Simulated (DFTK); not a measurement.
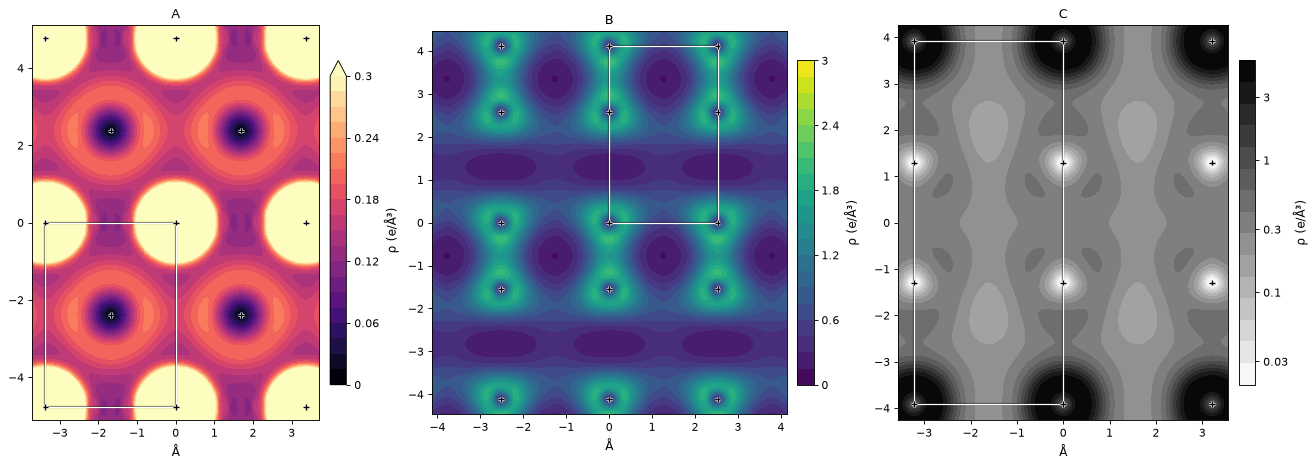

The valence electron density of 3 systems, each on a plane through atoms (crosses mark nuclei in the plane).

All numbers below come from Kohn-Sham DFT of a periodic cell, PBE, dojo.nc.sr.PBE.v0_4_1.standard.upf (DFTK 0.8.2).

System 1: Si2W, the (010) plane of the conventional cell. Space group I4/mmm; computed pressure about 3 GPa in this cell.

System 2: ScAl, the (101) plane of the conventional cell. Space group Pm-3m; a cell that goes back to a database of computed crystals (as listed there, or changed since), not necessarily the ambient phase.

```yaml
crystal:
  lattice:
    - [3.37035, 0.00000, 0.00000]
    - [0.00000, 3.37035, 0.00000]
    - [0.00000, 0.00000, 3.37035]
  atoms:
    - { symbol: Sc, position: [0.50000, 0.50000, 0.50000] }
    - { symbol: Al, position: [0.00000, 0.00000, 0.00000] }
```

System 3: C, the (100) plane of the conventional cell. Space group P6₃/mmc; computed pressure about 3 GPa in this cell.

```yaml
crystal:
  lattice:
    - [2.52210, 0.00000, 0.00000]
    - [-1.26105, 2.18420, 0.00000]
    - [0.00000, 0.00000, 4.11860]
  atoms:
    - { symbol: C, position: [0.66667, 0.33333, 0.93750] }
    - { symbol: C, position: [0.33333, 0.66667, 0.43750] }
    - { symbol: C, position: [0.66667, 0.33333, 0.56250] }
    - { symbol: C, position: [0.33333, 0.66667, 0.06250] }
```

> Match each panel to its system.

Panel A is system 2, ScAl: the plane holds Sc and Al. Sc–Al (2.92 Å): ρ at the midpoint is about 0.16 e/Å³. Panel B is system 3, C: the plane holds C. C–C (1.54 Å): ρ is about 1.6 e/Å³ halfway. Panel C is system 1, Si2W: the plane holds W and Si. Si–W (2.62 Å): the density is about 0.42 e/Å³ at the midpoint.

Time and hardware: 3 timed runs behind this (PBE single point; inputs of 2 to 4 atoms) took 68 s to 9.4 min of wall time each, on one thread of various Intel Xeon processors. Launch command: `julia --threads=1 run.jl`. The hosts were shared with other jobs.
